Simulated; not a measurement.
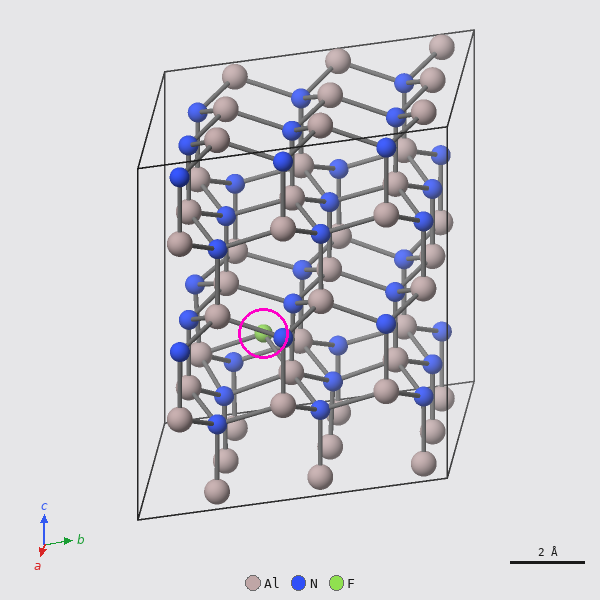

Ball-and-stick representation of a periodic structure, projected from a general direction. The supercell is outlined; an atom on or near a face, edge or corner is repeated at each equivalent position. The host is AlN, in a cell of 72 sites, and the cell carries a charge of -1. A ring marks the defect's site.

**What kind of defect was put in?**

An interstitial fluorine atom. It is bonded to three Al in a trigonal pyramidal arrangement at about 1.9 Å.

The atoms were relaxed in the host's cell with DFT PBE, scalar-relativistic, plane waves, PAW.

The PBE relaxation behind this (73 atoms in its input) took 26 s (wall time) on 4 threads of AMD EPYC 7B13 (Zen 3), with a peak memory of 0.92 GiB. The machine was shared, so the time is rough. The program was a development build.
